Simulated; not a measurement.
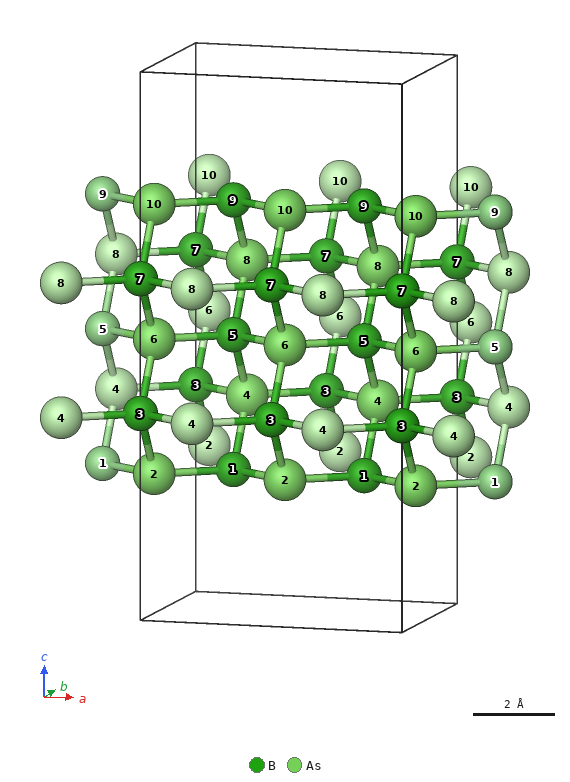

**Figure 1.** The starting structure (ball-and-stick view of the 2 × 1 repeat of the cell, with the vacuum cut short, seen slightly off an axis; neighbours outside the cell are drawn fainter; atoms are numbered from 1 in the order of the input). An atom can appear more than once, as a periodic image.

**BAs: geometry relaxation (part 1 of 3)**

BAs (slab, 10 atoms in the cell), computed with DFT r2SCAN, scalar-relativistic, plane waves, PAW, no spin polarisation.

The structure derives from an entry of the Crystallography Open Database. The input holds or restrains some coordinates. It belongs to a series of runs on one base structure; here: clean slab, lower half held. Figures and captions count atoms from 1; the log counts them from 0 in places.

The input:
```yaml
crystal:
  lattice:
    - [3.3826817416, 0.0, 0.0]
    - [0.0, 4.7838343962, 0.0]
    - [0.0, 0.0, 23.7653634832]
  atoms:
    - { symbol: B, position: [0.5, 0.5, 0.3576633703] }
    - { symbol: As, position: [0.0, 0.25, 0.3576633703] }
    - { symbol: B, position: [0.0, 0.0, 0.4288316852] }
    - { symbol: As, position: [0.5, 0.75, 0.4288316852] }
    - { symbol: B, position: [0.5, 0.5, 0.5] }
    - { symbol: As, position: [0.0, 0.25, 0.5] }
    - { symbol: B, position: [0.0, 0.0, 0.5711683148] }
    - { symbol: As, position: [0.5, 0.75, 0.5711683148] }
    - { symbol: B, position: [0.5, 0.5, 0.6423366297] }
    - { symbol: As, position: [0.0, 0.25, 0.6423366297] }
basis:
  ecutwfc: 500
kpoints:
  mp_grid: { grid: [8, 6, 1] }
hamiltonian:
  xc: r2scan
scf:
  occupations: { method: gaussian, width: 0.05 }
output:
  forces: true
  eigenvalues: true
  write_density: true
  write_potential: true
  elf: true
  volumetric_format: npy
relax:
  adjacent_minimum: "off"
  f_tol: 0.03
  max_steps: 70
  constraints: [{ sites: [0, 1, 2, 3] }]
efield:
  axis: 3
  dipole_correction: true
  ramp_width: 0.04
```

Hardware: 4 threads of Intel Xeon @ 2.90GHz (Ice Lake), 32 GiB of memory available, shared host.

Command:
```bash
dft run input.yaml --threads 4 --pin off --max-ram 10240MiB --backend cpu --events-out ev --progress --plain --runs-dir out
```

What the program printed:
```
Engine: dft, x86_64-unknown-linux-gnu
Pseudopotentials: kind: paw
Pseudopotential: B, paw, valence charge 3, recommended cutoff 500 eV (meta_gga), B.paw
Pseudopotential: As, paw, valence charge 15, recommended cutoff 500 eV (meta_gga), As.paw
Functional definition: r2SCAN
  parameter k0 = 0.174
  parameter k1 = 0.065
  parameter a1 = 4.9479
  exchange = r2scan_x(k0 = k0, k1 = k1, a1 = a1)
  correlation = r2scan_c
Crystal: 10 atoms, lattice volume = 384.576 Å³
Basis set: ecut = 500 eV, 9759 PW (Γ), exchange–correlation on 100×144×720 points (64 copies of the dense FFT grid, shifted against one another)
Bands: 55, of which v1, the nominal top of the filled ones, is band 45 counted from 1 (44 counted from 0)
Symmetry: 2 space group operations
k-points: 20 of 48 (time reversal used)
Non-local potential: B, projectors of the file, l = 0: 2, l = 1: 2, l = 2: 1
Non-local potential: As, projectors of the file, l = 0: 2, l = 1: 2, l = 2: 3, l = 3: 1
PAW form: soft (Blöchl's): semilocal exchange-correlation on the pseudo side does not see the compensation charge
PAW frozen core: B, regenerated for the run's functional (the file was generated under x = pbe(κ = 0.804, μ = 0.2195149727645171), c = pbe(β = 0.06672455060314922))
PAW frozen core: As, regenerated for the run's functional (the file was generated under x = pbe(κ = 0.804, μ = 0.2195149727645171), c = pbe(β = 0.06672455060314922))
PAW one-centre angular grid: B, 302 points (default); XC on 160 Gauss nodes
PAW one-centre angular grid: As, 590 points (default); XC on 160 Gauss nodes
Initial density: superposition of atomic densities (neutral atoms: chi_scale 0, normalization atom), corrected by the library's trained network
Initial wavefunctions: pseudopotential atomic-orbital guess
Functional: x = r2scan, c = r2scan; τ floored in thin density (d = 2e-4 eV/Å³)
SCF iter   1: F=—  HF=-25101.639065 eV  |F-HF|=—  |Δ(HF+E_count)|=         —  Δρ=9.73e-3  dr2=6.73e-1  dr2_τ=3.57e-1  ethr=1.77e-3  p=0.000 e·Å  D=1.70e-13 V/Å  ΔV_dip=-0.00 eV  dr2_dipole=3.87e-7  V_vac-E_F(+/−)=4.95/4.95 eV  ⟨swp⟩=6.8  Hψ=4493  notcnv=0  defer=21
efield: sawtooth ramp at fractional position 0.9800 (placed from the atoms, in the widest stretch of the axis that holds none; the zero of the levels goes with the place), width 0.0400; the density the first Hamiltonian is built on has a dipole p = 0.000 e·Å; the dipole correction subtracts the counter field D = 1.70e-13 V/Å, which shifts the + side's vacuum level by -0.00 eV against the − side's; the planar-averaged density in the ramp window peaks in size at 6.6e-6 e/Å³
preconditioner: auto → LDOS  [insulator: Δε(μ)=0.090 eV  Ē_g=10.186 eV  σ=0.050 eV  W_gap=0.80  n_scr=60 (ndim 8)  ℏωp=12.0 eV  f_vac=0.577  D(μ)=0.46/eV (n_scr^D=2)  ε∞_Penn≈2.4  β→1.0]
SCF iter   2: F=—  HF=-25101.671151 eV  |F-HF|=—  |Δ(HF+E_count)|=   3.21e-2  Δρ=4.27e-3  dr2=1.27e-1  dr2_τ=8.22e-3  ethr=7.48e-4  p=-0.000 e·Å  D=-1.67e-5 V/Å  ΔV_dip=0.00 eV  dr2_dipole=9.33e-7  V_vac-E_F(+/−)=5.21/5.21 eV  ⟨swp⟩=3.9  Hψ=2479  notcnv=0  defer=61
SCF iter   3: F=—  HF=-25101.638474 eV  |F-HF|=—  |Δ(HF+E_count)|=   3.27e-2  Δρ=2.81e-3  dr2=6.43e-2  dr2_τ=4.07e-4  ethr=1.41e-4  p=-0.000 e·Å  D=-1.05e-5 V/Å  ΔV_dip=0.00 eV  dr2_dipole=8.79e-8  V_vac-E_F(+/−)=5.17/5.17 eV  ⟨swp⟩=3.0  Hψ=2213  notcnv=0  defer=61
SCF iter   4: F=—  HF=-25101.629032 eV  |F-HF|=—  |Δ(HF+E_count)|=   9.44e-3  Δρ=1.27e-3  dr2=1.10e-2  dr2_τ=1.06e-4  ethr=7.14e-5  p=-0.000 e·Å  D=-3.54e-7 V/Å  ΔV_dip=0.00 eV  dr2_dipole=5.78e-9  V_vac-E_F(+/−)=5.25/5.25 eV  ⟨swp⟩=2.1  Hψ=1414  notcnv=0  defer=61
SCF iter   5: F=—  HF=-25101.627225 eV  |F-HF|=—  |Δ(HF+E_count)|=   1.81e-3  Δρ=3.81e-4  dr2=1.04e-3  dr2_τ=9.45e-6  ethr=1.22e-5  p=0.000 e·Å  D=3.27e-7 V/Å  ΔV_dip=-0.00 eV  dr2_dipole=5.17e-11  V_vac-E_F(+/−)=5.27/5.27 eV  ⟨swp⟩=2.0  Hψ=1497  notcnv=0  defer=61
SCF iter   6: F=—  HF=-25101.627332 eV  |F-HF|=—  |Δ(HF+E_count)|=   1.08e-4  Δρ=9.17e-5  dr2=7.54e-5  dr2_τ=8.89e-7  ethr=1.16e-6  p=0.000 e·Å  D=1.24e-6 V/Å  ΔV_dip=-0.00 eV  dr2_dipole=9.64e-10  V_vac-E_F(+/−)=5.28/5.28 eV  ⟨swp⟩=2.0  Hψ=1377  notcnv=0  defer=61
SCF iter   7: F=-25101.627343 eV  HF=-25101.627345 eV  |F-HF|=1.87e-6  |Δ(HF+E_count)|=   1.27e-5  Δρ=3.44e-5  dr2=6.61e-6  dr2_τ=7.54e-8  ethr=2.50e-8  p=0.000 e·Å  D=8.13e-7 V/Å  ΔV_dip=-0.00 eV  dr2_dipole=1.67e-10  V_vac-E_F(+/−)=5.28/5.28 eV  ⟨swp⟩=21.8  Hψ=12995  notcnv=0
SCF 1 converged in 7 iterations: F = -25101.627343 eV  dr2 = 6.61e-6
  greatest PAW one-centre occupation: 0.999 electrons in one spin orbital (limit 2), on the As atom at site 3 (counted from 0), in its partial waves of l = 2
relax step   1: F+E_penalty+E_count = -25101.62734333 eV  Δ(F+E_penalty+E_count) = +0.000e0 eV  max|allowed force component| = 2.429e0 eV/Å  Δτ_max = 0.0000 Å  (7 SCF iters, dr2 threshold 2.25e-5 eV, accepted)
Initial density: handed on by an earlier stage of this run
Initial wavefunctions: those handed on with the density
iter 1 solved again at ethr=1.74e-4 eV; its pass at ethr=3.10e-3 eV (dr2=1.56e-1 eV) is discarded
SCF iter   1: F=—  HF=-25102.277647 eV  |F-HF|=—  |Δ(HF+E_count)|=         —  Δρ=5.69e-3  dr2=1.49e-1  dr2_τ=5.65e-2  ethr=1.74e-4  p=0.000 e·Å  D=7.27e-7 V/Å  ΔV_dip=-0.00 eV  dr2_dipole=1.47e-2  V_vac-E_F(+/−)=5.20/5.20 eV  ⟨swp⟩=2.0  Hψ=3843  notcnv=0  defer=59
efield: sawtooth ramp at fractional position 0.9800 (handed on by an earlier solve), width 0.0400; the density the first Hamiltonian is built on has a dipole p = 0.000 e·Å; the dipole correction subtracts the counter field D = 7.27e-7 V/Å, which shifts the + side's vacuum level by -0.00 eV against the − side's; the planar-averaged density in the ramp window peaks in size at 5.2e-7 e/Å³
preconditioner: auto → Resta (q_TF=auto, 2.142 Å⁻¹)  ε∞=2.4  [insulator: Δε(μ)=0.200 eV  Ē_g=10.182 eV  σ=0.050 eV  W_gap=0.99  n_scr=60 (ndim 8)  ℏωp=12.0 eV  f_vac=0.577  D(μ)=0.03/eV (n_scr^D=0)  ε∞_Penn≈2.4  vacuum switching on, ρ_ref=7.5e-3 e/Å³]
SCF iter   2: F=—  HF=-25102.302357 eV  |F-HF|=—  |Δ(HF+E_count)|=   2.47e-2  Δρ=2.96e-3  dr2=2.00e-1  dr2_τ=1.42e-3  ethr=1.66e-4  p=0.053 e·Å  D=2.47e-2 V/Å  ΔV_dip=-0.59 eV  dr2_dipole=8.94e-2  V_vac-E_F(+/−)=4.80/5.39 eV  ⟨swp⟩=4.2  Hψ=1720  notcnv=0  defer=59
preconditioner: auto → LDOS  [insulator: Δε(μ)=0.119 eV  Ē_g=10.162 eV  σ=0.050 eV  W_gap=0.91  n_scr=60 (ndim 8)  ℏωp=12.0 eV  f_vac=0.577  D(μ)=0.31/eV (n_scr^D=2)  ε∞_Penn≈2.4  β→1.0]
SCF iter   3: F=—  HF=-25102.290925 eV  |F-HF|=—  |Δ(HF+E_count)|=   1.14e-2  Δρ=1.21e-3  dr2=5.68e-3  dr2_τ=1.03e-4  ethr=1.66e-4  p=0.018 e·Å  D=8.34e-3 V/Å  ΔV_dip=-0.20 eV  dr2_dipole=1.20e-3  V_vac-E_F(+/−)=5.06/5.26 eV  ⟨swp⟩=3.0  Hψ=1495  notcnv=0  defer=59
SCF iter   4: F=—  HF=-25102.293120 eV  |F-HF|=—  |Δ(HF+E_count)|=   2.19e-3  Δρ=4.04e-4  dr2=1.57e-3  dr2_τ=3.00e-5  ethr=6.31e-6  p=0.009 e·Å  D=4.47e-3 V/Å  ΔV_dip=-0.11 eV  dr2_dipole=1.34e-4  V_vac-E_F(+/−)=5.13/5.24 eV  ⟨swp⟩=2.1  Hψ=1533  notcnv=0  defer=59
SCF iter   5: F=—  HF=-25102.293247 eV  |F-HF|=—  |Δ(HF+E_count)|=   1.27e-4  Δρ=1.29e-4  dr2=1.50e-4  dr2_τ=1.88e-6  ethr=1.74e-6  p=0.010 e·Å  D=4.73e-3 V/Å  ΔV_dip=-0.11 eV  dr2_dipole=1.02e-5  V_vac-E_F(+/−)=5.12/5.24 eV  ⟨swp⟩=2.0  Hψ=1418  notcnv=0  defer=59
SCF iter   6: F=-25102.293275 eV  HF=-25102.293269 eV  |F-HF|=6.52e-6  |Δ(HF+E_count)|=   2.19e-5  Δρ=4.17e-5  dr2=1.17e-5  dr2_τ=2.71e-7  ethr=1.11e-7  p=0.009 e·Å  D=4.27e-3 V/Å  ΔV_dip=-0.10 eV  dr2_dipole=3.24e-7  V_vac-E_F(+/−)=5.13/5.23 eV  ⟨swp⟩=21.7  Hψ=11369  notcnv=0
SCF 2 converged in 6 iterations: F = -25102.293275 eV  dr2 = 1.17e-5
  Residual-converged pass: ⟨swp⟩=1.1  Hψ=1182  notcnv=0  max |occ|·‖R‖ = 6.9e-9 eV (tolerance 1.0e-8 eV)  dr2=1.17e-5  dr2_τ=2.71e-7  dr2_onsite=2.04e-7  max |Δocc| = 6.8e-12
relax step   2: F+E_penalty+E_count = -25102.29327548 eV  Δ(F+E_penalty+E_count) = -6.659e-1 eV  max|allowed force component| = 1.552e0 eV/Å  Δτ_max = 0.1948 Å  (6 SCF iters, dr2 threshold 1.00e-4 eV, accepted)
SCF iter   1: F=—  HF=-25102.499846 eV  |F-HF|=—  |Δ(HF+E_count)|=         —  Δρ=5.41e-3  dr2=8.58e-2  dr2_τ=4.47e-2  ethr=1.44e-3  p=0.009 e·Å  D=4.27e-3 V/Å  ΔV_dip=-0.10 eV  dr2_dipole=9.18e-3  V_vac-E_F(+/−)=5.12/5.22 eV  ⟨swp⟩=4.8  Hψ=2560  notcnv=0  defer=59
efield: sawtooth ramp at fractional position 0.9800 (handed on by an earlier solve), width 0.0400; the density the first Hamiltonian is built on has a dipole p = 0.009 e·Å; the dipole correction subtracts the counter field D = 4.27e-3 V/Å, which shifts the + side's vacuum level by -0.10 eV against the − side's; the planar-averaged density in the ramp window peaks in size at 5.0e-7 e/Å³
preconditioner: auto → Resta (q_TF=auto, 2.142 Å⁻¹)  ε∞=2.4  [insulator: Δε(μ)=0.263 eV  Ē_g=10.156 eV  σ=0.050 eV  W_gap=1.00  n_scr=60 (ndim 8)  ℏωp=12.0 eV  f_vac=0.578  D(μ)=0.00/eV (n_scr^D=0)  ε∞_Penn≈2.4  vacuum switching on, ρ_ref=7.5e-3 e/Å³]
SCF iter   2: F=—  HF=-25102.522326 eV  |F-HF|=—  |Δ(HF+E_count)|=   2.25e-2  Δρ=2.92e-3  dr2=7.79e-2  dr2_τ=4.96e-4  ethr=9.53e-5  p=0.051 e·Å  D=2.42e-2 V/Å  ΔV_dip=-0.58 eV  dr2_dipole=3.12e-2  V_vac-E_F(+/−)=4.77/5.34 eV  ⟨swp⟩=3.2  Hψ=1893  notcnv=0  defer=63
SCF iter   3: F=—  HF=-25102.529095 eV  |F-HF|=—  |Δ(HF+E_count)|=   6.77e-3  Δρ=2.10e-3  dr2=6.52e-2  dr2_τ=3.44e-4  ethr=8.65e-5  p=-0.005 e·Å  D=-2.59e-3 V/Å  ΔV_dip=0.06 eV  dr2_dipole=2.60e-2  V_vac-E_F(+/−)=5.22/5.16 eV  ⟨swp⟩=4.2  Hψ=1536  notcnv=0  defer=63
SCF iter   4: F=—  HF=-25102.526709 eV  |F-HF|=—  |Δ(HF+E_count)|=   2.39e-3  Δρ=1.23e-3  dr2=3.19e-3  dr2_τ=8.24e-5  ethr=7.24e-5  p=0.020 e·Å  D=9.58e-3 V/Å  ΔV_dip=-0.23 eV  dr2_dipole=5.31e-5  V_vac-E_F(+/−)=5.02/5.24 eV  ⟨swp⟩=2.8  Hψ=1439  notcnv=0  defer=56
SCF iter   5: F=—  HF=-25102.530726 eV  |F-HF|=—  |Δ(HF+E_count)|=   4.02e-3  Δρ=2.67e-4  dr2=4.21e-4  dr2_τ=8.16e-6  ethr=3.55e-6  p=0.017 e·Å  D=7.96e-3 V/Å  ΔV_dip=-0.19 eV  dr2_dipole=4.95e-6  V_vac-E_F(+/−)=5.04/5.23 eV  ⟨swp⟩=2.0  Hψ=1489  notcnv=0  defer=56
SCF iter   6: F=—  HF=-25102.530988 eV  |F-HF|=—  |Δ(HF+E_count)|=   2.62e-4  Δρ=8.74e-5  dr2=5.12e-5  dr2_τ=9.35e-7  ethr=4.68e-7  p=0.017 e·Å  D=7.98e-3 V/Å  ΔV_dip=-0.19 eV  dr2_dipole=7.07e-6  V_vac-E_F(+/−)=5.05/5.24 eV  ⟨swp⟩=2.0  Hψ=1409  notcnv=0  defer=56
SCF iter   7: F=-25102.531013 eV  HF=-25102.531009 eV  |F-HF|=3.78e-6  |Δ(HF+E_count)|=   2.15e-5  Δρ=3.27e-5  dr2=3.99e-6  dr2_τ=1.64e-7  ethr=5.69e-8  p=0.017 e·Å  D=7.79e-3 V/Å  ΔV_dip=-0.19 eV  dr2_dipole=1.02e-7  V_vac-E_F(+/−)=5.05/5.24 eV  ⟨swp⟩=22.8  Hψ=11638  notcnv=0
SCF 3 converged in 7 iterations: F = -25102.531013 eV  dr2 = 3.99e-6
relax step   3: F+E_penalty+E_count = -25102.53101326 eV  Δ(F+E_penalty+E_count) = -2.377e-1 eV  max|allowed force component| = 3.606e-1 eV/Å  Δτ_max = 0.1978 Å  (7 SCF iters, dr2 threshold 1.00e-4 eV, accepted)
```
